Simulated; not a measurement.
**Single-point calculation, with input and output: Co (part 1 of 2)**

Co (6 atoms in the cell), computed with DFT PBEsol, scalar-relativistic, plane waves, PAW, spin-polarised.

The structure derives from a Materials Project entry. Figures and captions count atoms from 1; the log counts them from 0 in places.

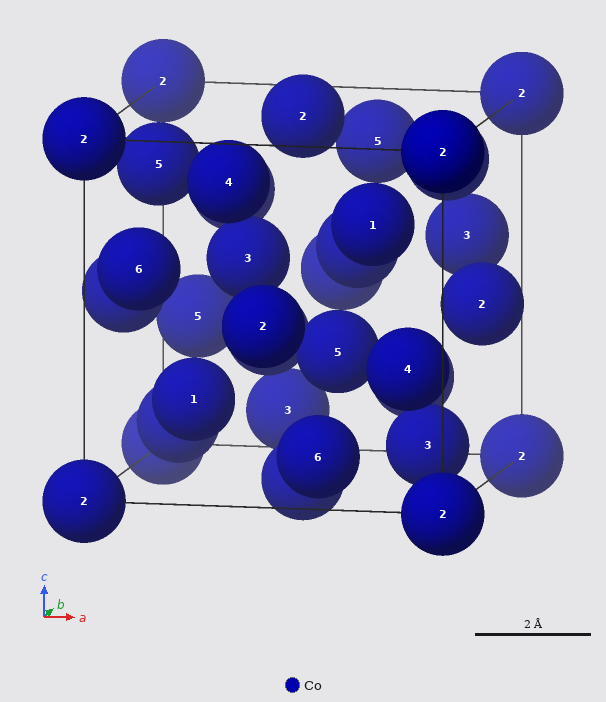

**Figure 1.** The structure (spheres-only view of the cell 4 times as large as that of the calculation, set on its symmetry axes, seen slightly off an axis; atoms are numbered from 1 in the order of the input).

### Key numbers

| quantity | value |
| --- | --- |
| outcome | converged |
| space group (tolerance 0.01 Å) | Fd-3m (227) |
| electrons treated | 102 |
| free energy | −30556.6167 eV |
| Fermi energy | 18.557 eV |
| gap on the k-point mesh | none (metallic) |
| net moment of the cell | 10.14 μB |
| integrated absolute moment | 10.95 μB |
| pressure | −0.40 GPa |
| largest force (length of the vector) | under 0.001 eV/Å |
| hardware | 1 thread of Arm Neoverse V2, 24 GiB of memory available, shared host |
| wall time | 2.1 min |
| peak memory | 0.91 GiB |

### The input
```yaml
crystal:
  lattice:
    - [0.0, 3.206881799, 3.206881799]
    - [3.206881799, 0.0, 3.206881799]
    - [3.206881799, 3.206881799, 0.0]
  atoms:
    - { symbol: Co, position: [0.25, 0.25, 0.25], spin: 2.0 }
    - { symbol: Co, position: [0.0, 0.0, 0.0], spin: 2.0 }
    - { symbol: Co, position: [0.625, 0.625, 0.125], spin: 1.93 }
    - { symbol: Co, position: [0.625, 0.125, 0.625], spin: 1.93 }
    - { symbol: Co, position: [0.125, 0.625, 0.625], spin: 1.93 }
    - { symbol: Co, position: [0.625, 0.625, 0.625], spin: 1.93 }
basis:
  ecutwfc: 420
kpoints:
  mp_grid: { grid: [14, 14, 14] }
hamiltonian:
  xc: pbesol
scf:
  occupations: { method: gaussian, width: 0.15 }
output:
  forces: true
  stress: true
  eigenvalues: true
  populations: true
  write_density: true
  write_potential: true
  elf: true
  volumetric_format: npy
magnetization:
  spin_polarized: true
```

Command:
```bash
dft run input.yaml --threads 1 --pin off --max-ram 2560MiB --backend cpu --events-out ev --progress --plain --runs-dir out
```

### What the program printed
```
Engine: dft, aarch64-unknown-linux-gnu
Pseudopotentials: kind: paw
Pseudopotential: Co, paw, valence charge 17, recommended cutoff 420 eV (normal), Co.paw
Functional definition: PBEsol
  exchange = pbesol_x
  correlation = pbesol_c
Crystal: 6 atoms, lattice volume = 65.960 Å³
Basis set: ecut = 420 eV, 1243 PW (Γ), exchange–correlation on 64×64×64 points (8 copies of the dense FFT grid, shifted against one another)
Bands: 69, of which v1, the nominal top of the filled ones, is band 51 counted from 1 (50 counted from 0)
Symmetry: 48 space group operations
Space group: Fd-3m (ITA 227), of the structure as read, at distance tolerance 4.0e-5 Å
Magnetic group: BNS 227.128 (UNI 1630), of the structure as read, at distance tolerance 4.0e-5 Å
k-points: 104 of 2744
Non-local potential: Co, projectors of the file, l = 0: 3, l = 1: 2, l = 2: 3, l = 3: 1
PAW form: soft (Blöchl's): semilocal exchange-correlation on the pseudo side does not see the compensation charge
PAW frozen core: Co, regenerated for the run's functional, and the local potential with it (the file was generated under x = pbe(κ = 0.804, μ = 0.2195149727645171), c = pbe(β = 0.06672455060314922))
PAW one-centre angular grid: Co, 590 points (default); XC on 64 Gauss nodes
Initial density: superposition of atomic densities (chi_scale 0.1, normalization cell)
Starting moments: Σ|m| = 11.72 μB on 6 of 6 sites
Initial wavefunctions: pseudopotential atomic-orbital guess
Functional: x = pbesol(κ = 0.804, μ = 0.12345679012345678), c = pbesol(β = 0.046)
SCF iter   1: F=—  HF=-30554.976512 eV  |F-HF|=—  |Δ(HF+E_count)|=         —  Δρ=1.10e-1 (↑4.16e-2 ↓1.10e-1)  dr2=8.34e0  dr2_m=8.95e-1  M=11.305 μB ∫|m|=11.611 μB  β_m=0.30  ethr=3.10e-3  ⟨swp⟩=5.1  Hψ=46432  notcnv=0  defer=269
Mixer restart at iter 1: flushing history
preconditioner: auto → Kerker (q_TF=auto, 2.934 Å⁻¹)  [metal: Δε(μ)=0.001 eV  Ē_g=8.842 eV  σ=0.150 eV  W_gap=0.00  n_scr=26 (ndim 8)  ℏωp=33.6 eV  f_vac=0.000  D(μ)=5.86/eV (n_scr^D=64)]
spin=Collinear: Kerker preconditioning applied to the charge; magnetization (m = ρ↑ − ρ↓) channel mixes plain (no charge-response kernel on spin).
SCF iter   2: F=—  HF=-30552.405922 eV  |F-HF|=—  |Δ(HF+E_count)|=    2.57e0  Δρ=4.98e-2 (↑1.93e-2 ↓4.98e-2)  dr2=1.17e0  dr2_m=6.00e-1  M=11.270 μB ∫|m|=11.698 μB  β_m=0.38  ethr=3.10e-3  ⟨swp⟩=2.3  Hψ=24009  notcnv=0  defer=1521
SCF iter   3: F=—  HF=-30554.453075 eV  |F-HF|=—  |Δ(HF+E_count)|=    2.05e0  Δρ=1.82e-2 (↑1.82e-2 ↓1.47e-2)  dr2=4.63e-1  dr2_m=9.07e-2  M=10.872 μB ∫|m|=11.450 μB  β_m=0.53  ethr=1.15e-3  ⟨swp⟩=2.0  Hψ=16513  notcnv=0  defer=1521
SCF iter   4: F=—  HF=-30556.104372 eV  |F-HF|=—  |Δ(HF+E_count)|=    1.65e0  Δρ=1.63e-2 (↑1.15e-2 ↓1.63e-2)  dr2=4.45e-1  dr2_m=1.51e-2  M=10.418 μB ∫|m|=11.136 μB  β_m=0.77  ethr=4.54e-4  ⟨swp⟩=2.0  Hψ=21617  notcnv=0  defer=1578
SCF iter   5: F=—  HF=-30556.609278 eV  |F-HF|=—  |Δ(HF+E_count)|=   5.05e-1  Δρ=2.14e-2 (↑9.83e-3 ↓2.14e-2)  dr2=3.29e-1  dr2_m=3.25e-2  M=10.174 μB ∫|m|=10.954 μB  β_m=0.57  ethr=4.36e-4  ⟨swp⟩=2.0  Hψ=22181  notcnv=0  defer=1573
SCF iter   6: F=—  HF=-30556.602115 eV  |F-HF|=—  |Δ(HF+E_count)|=   7.16e-3  Δρ=7.15e-3 (↑3.87e-3 ↓7.15e-3)  dr2=2.09e-2  dr2_m=1.39e-2  M=10.172 μB ∫|m|=10.956 μB  β_m=0.78  ethr=3.23e-4  ⟨swp⟩=2.0  Hψ=21076  notcnv=0  defer=1645
SCF iter   7: F=—  HF=-30556.618653 eV  |F-HF|=—  |Δ(HF+E_count)|=   1.65e-2  Δρ=5.42e-3 (↑1.57e-3 ↓5.42e-3)  dr2=7.50e-3  dr2_m=6.77e-3  M=10.148 μB ∫|m|=10.961 μB  β_m=0.70  ethr=2.05e-5  ⟨swp⟩=2.0  Hψ=24487  notcnv=0  defer=1648
SCF iter   8: F=—  HF=-30556.615574 eV  |F-HF|=—  |Δ(HF+E_count)|=   3.08e-3  Δρ=2.03e-3 (↑9.89e-4 ↓2.03e-3)  dr2=8.85e-4  dr2_m=1.03e-3  M=10.155 μB ∫|m|=10.960 μB  β_m=0.85  ethr=7.35e-6  ⟨swp⟩=1.5  Hψ=16087  notcnv=0  defer=1648
SCF iter   9: F=—  HF=-30556.616665 eV  |F-HF|=—  |Δ(HF+E_count)|=   1.09e-3  Δρ=8.44e-4 (↑2.51e-4 ↓8.44e-4)  dr2=4.74e-4  dr2_m=9.16e-5  M=10.143 μB ∫|m|=10.951 μB  β_m=0.93  ethr=8.68e-7  ⟨swp⟩=2.0  Hψ=25048  notcnv=0  defer=1648
SCF iter  10: F=—  HF=-30556.616670 eV  |F-HF|=—  |Δ(HF+E_count)|=   4.53e-6  Δρ=3.97e-4 (↑2.11e-4 ↓3.97e-4)  dr2=1.19e-4  dr2_m=7.25e-6  M=10.143 μB ∫|m|=10.951 μB  β_m=0.96  ethr=4.64e-7  ⟨swp⟩=2.1  Hψ=17317  notcnv=0  defer=1647
SCF iter  11: F=—  HF=-30556.616660 eV  |F-HF|=—  |Δ(HF+E_count)|=   1.02e-5  Δρ=1.42e-4 (↑5.80e-5 ↓1.42e-4)  dr2=1.01e-5  dr2_m=4.01e-6  M=10.144 μB ∫|m|=10.951 μB  β_m=0.98  ethr=1.17e-7  ⟨swp⟩=2.0  Hψ=24151  notcnv=0  defer=1647
SCF iter  12: F=—  HF=-30556.616663 eV  |F-HF|=—  |Δ(HF+E_count)|=   2.91e-6  Δρ=4.76e-5 (↑2.20e-5 ↓4.76e-5)  dr2=1.74e-6  dr2_m=2.65e-7  M=10.144 μB ∫|m|=10.951 μB  β_m=0.90  ethr=9.92e-9  ⟨swp⟩=1.5  Hψ=15155  notcnv=0  defer=1647
SCF iter  13: F=—  HF=-30556.616662 eV  |F-HF|=—  |Δ(HF+E_count)|=   7.75e-8  Δρ=1.01e-5 (↑4.60e-6 ↓1.01e-5)  dr2=9.61e-8  dr2_m=7.08e-9  M=10.144 μB ∫|m|=10.951 μB  β_m=0.95  ethr=1.71e-9  ⟨swp⟩=2.3  Hψ=20812  notcnv=0  defer=1647
SCF iter  14: F=—  HF=-30556.616662 eV  |F-HF|=—  |Δ(HF+E_count)|=   4.07e-9  Δρ=6.17e-6 (↑1.82e-6 ↓6.17e-6)  dr2=2.66e-8  dr2_m=3.27e-9  M=10.144 μB ∫|m|=10.951 μB  β_m=0.97  ethr=9.42e-11  ⟨swp⟩=2.0  Hψ=21276  notcnv=0  defer=1647
SCF iter  15: F=-30556.616662 eV  HF=-30556.616662 eV  |F-HF|=6.26e-9  |Δ(HF+E_count)|=   1.25e-9  Δρ=3.34e-6 (↑5.74e-7 ↓3.34e-6)  dr2=7.69e-9  dr2_m=1.36e-9  M=10.144 μB ∫|m|=10.951 μB  ethr=2.61e-11  ⟨swp⟩=10.9  Hψ=96519  notcnv=0
SCF 1 converged in 15 iterations: F = -30556.616662 eV  dr2 = 7.69e-9
  greatest PAW one-centre occupation: 1.002 electrons in one spin orbital (limit 2), on the Co atom at site 1 (counted from 0), in its partial waves of l = 1
```

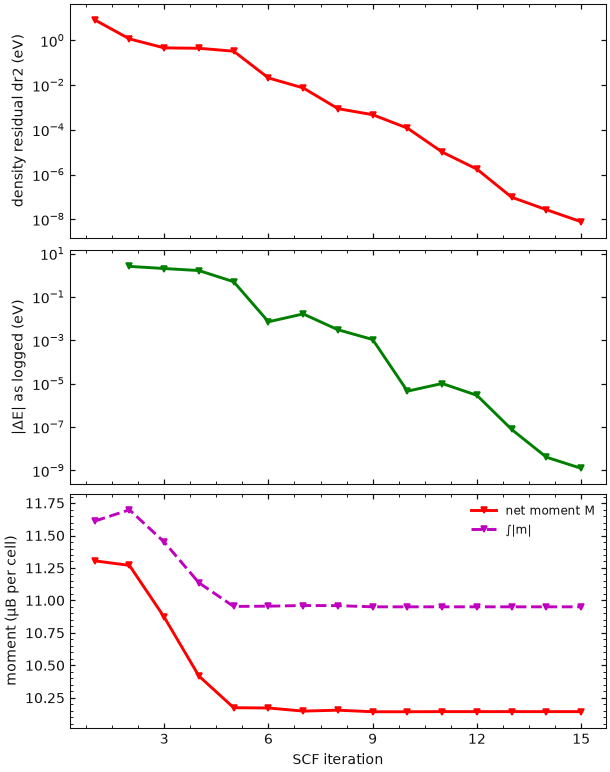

**Figure 2.** Convergence of the self-consistent field: density residual dr2, size of the energy change and magnetic moment against the SCF iteration. The residual falls at every step. The net moment goes from 11.3 to 10.1 μB per cell.

```
SCF converged after 15 iterations
Magnetization: 10.1436 μB (56.0718 up, 45.9282 down)
Absolute magnetization: 10.9545 μB (∫|ρ↑−ρ↓|, with the PAW one-centre terms)
Spin contamination: 0.1482 ħ² per cell (⟨S²⟩ above its minimum at these occupations)
Per-site moments (μB) at R_I (Å): [(1.8076011041676217, 1.096839941412489), (1.807601104167622, 1.096839941412489), (1.7179165018534133, 0.9353882449463535), (1.7179165018534133, 0.9353882449463535), (1.7179165018534135, 0.9353882449463535), (1.7179165018534133, 0.9353882449463535)]
Free energy (F): -30556.616662 eV
Harris-Foulkes:  -30556.616662 eV  (|F-HF|=6.26e-9)
Internal energy: -30556.537629 eV  (E = F + TS)
E sigma→0 (E₀):  -30556.577146 eV
Entropy (-TS):   -0.079034 eV (-13.172 meV/atom)
Fermi energy:    18.556888 eV
--- Per-component energies (eV) ---
  E_band       = -1504.987681
  E_kinetic    = 2724.330944
  E_local      = -17456.701535  (includes V_loc(G=0)·N_el)
  E_nonlocal   = 2740.080399
  E_hartree    = 7320.867252
  E_xc         = -946.207951
  E_vxc        = -1226.667379  (∫ρ·V_xc dr)
  E_paw        = -8899.035085  (= ΣΔE_a)
  E_vpaw       = -2927.768769  (= ΣTr[D̂ρ^β])
  E_aug_tail   = 0.000322  (compensation charges beyond the density's cutoff)
  E_ewald      = -16041.002490
  E_core_change = 1.130515  (= ΣΔE_core)
  E_smearing   = -0.079034  (= −TS)
  E_closure    = 0.000000  (closes the sum)
  Σ components = -30556.616662   (vs F -30556.616662, Δ=0.00e0)
--- Forces (eV/Å), atoms counted from 1 ---
  atom   1  Co    -0.00000000    -0.00000000     0.00000000
  atom   2  Co     0.00000000    -0.00000000     0.00000000
  atom   3  Co     0.00000000    -0.00000000     0.00000000
  atom   4  Co     0.00000000    -0.00000000    -0.00000000
  atom   5  Co     0.00000000    -0.00000000     0.00000000
  atom   6  Co     0.00000000    -0.00000000     0.00000000
  max |Σ_I F_I| component: 2.89e-19 eV/Å
--- Stress (GPa, compression-positive) ---
       -0.397586       0.000000      -0.000000
       -0.000000      -0.397586       0.000000
       -0.000000      -0.000000      -0.397586
  P = ⅓ Tr σ = -0.3976 GPa (-3.976 kbar)
--- Band table (eV; the first three rows and the last of 208) ---
  k-point 0 ↑: bands = ["-77.6878", "-77.5700", "-77.5700", "-77.5700", "-77.3870", "-77.3799", "-41.4903", "-41.1886", "-41.1886", "-41.1886", "-41.0902", "-41.0902", "-40.8572", "-40.8572", "-40.8572", "-40.7921", "-40.7921", "-40.7921", "-40.7878", "-40.7878", "-40.7878", "-40.7346", "-40.7346", "-40.7346", "9.1673", "12.0318", "13.2506", "13.2506", "13.2506", "13.9150", "13.9150", "13.9150", "14.3793", "14.3793", "15.2391", "15.2391", "15.7225", "15.7225", "15.7225", "15.9287", "15.9287", "15.9287", "16.1795", "16.1795", "16.6956", "16.6956", "16.6956", "17.2459", "17.2459", "17.2459", "17.4347", "17.4347", "18.3844", "18.3844", "18.3844", "19.5874", "21.2177", "21.2177", "21.2177", "24.9560", "24.9560", "24.9560", "25.6418", "25.8953", "25.8953", "26.6729", "28.6504", "28.6504", "28.6504"]
```
